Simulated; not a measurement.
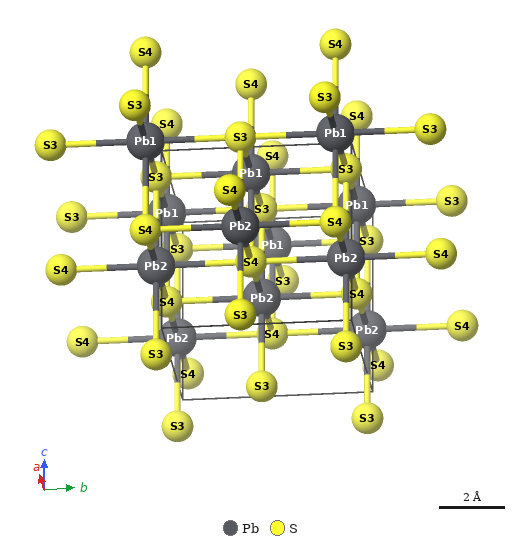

Reference structure: a crystal of PbS (built on the measured structure type). The picture is a ball-and-stick view of the larger cell on standard axes (2 times the calculation's cell), repeated 2 × 1 × 1 with one cell outlined, seen from a free direction.

Computed with an electronic-structure code, DFT, r2SCAN, plane waves, PAW. Set-up: plane-wave cutoff 500 eV; k-point mesh 6 × 6 × 4; occupations fixed; no spin polarisation.

The variant: The cell is strained by +3.7 % along b and none across it (volume +3.7 %), the atoms keeping their fractional coordinates. No relaxation follows.

### What is the effect?

It costs 8.4 meV per atom. The pressure goes from 1.0 to −0.9 GPa. The principal stresses (compression positive) are −3.4 GPa along b and 0.3 GPa across it. The forces stay under 0.01 eV/Å. Near-neighbour distances before and after: Pb–S 2.972 → 2.968 to 3.078 Å. The space group (tolerance 0.01 Å) goes from I4/mmm (No. 139) to Fmmm (No. 69).

The changed structure in the same view:

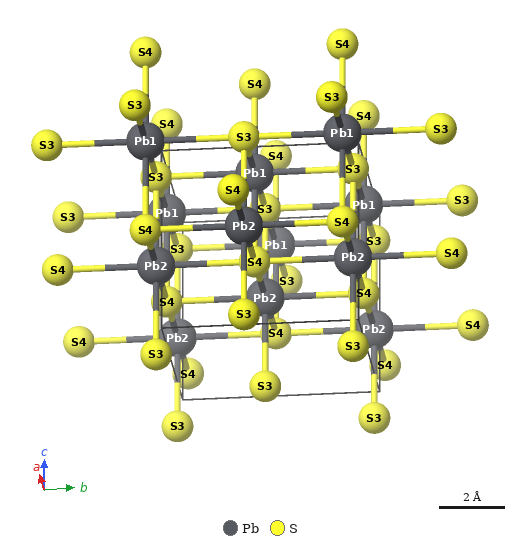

Of two timed runs behind this (r2SCAN single point; inputs of 4 atoms), the shorter took 5.5 s of wall time and the longer 5.7 s, on 4 threads of Arm Neoverse V1. The hosts were shared, so the times are rough. The program was a development build.
